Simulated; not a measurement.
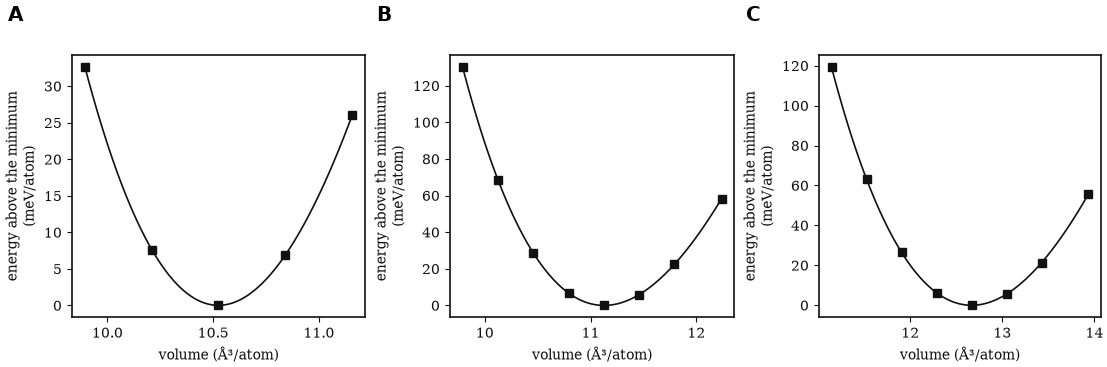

Each panel shows the energy above the minimum against volume for one of these solids: CoSi, P2_13 (No. 198); SiNi, P2_13 (No. 198); Ti₃AlC₂, P6_3/mmc (No. 194).

How it was computed, with an electronic-structure code: third-order Birch-Murnaghan fit to density functional energies at scaled volumes of the given relaxed cell, shape and atoms relaxed at each volume (as far as symmetry leaves them free); energies count from the fitted minimum; plane waves with PAW datasets, Γ-centred k mesh. Level: r2SCAN, no spin polarisation.

> Match the panels to the solids.

A is CoSi (energy above the minimum from 0.0 meV/atom to 32.6 meV/atom, V0 10.52 Å³/atom, B0 245 GPa); B is SiNi (energy above the minimum from 0.0 meV/atom to 130.0 meV/atom, V0 11.13 Å³/atom, B0 202 GPa); C is Ti₃AlC₂ (energy above the minimum from −0.1 meV/atom to 119.2 meV/atom, V0 12.67 Å³/atom, B0 167 GPa).

For CoSi, limits of the calculation: no spin polarisation, a magnetic state may lie lower.

For SiNi, limits of the calculation: no spin polarisation, a magnetic state may lie lower.

Time and hardware: 21 of the runs behind this (inputs of 8 to 12 atoms) needed 73 s to 4.4 min of wall time each (median 1.9 min), on 2 threads of various AMD EPYC, Arm Neoverse and Intel Xeon processors. The hosts were shared with other jobs. The program was a development build.
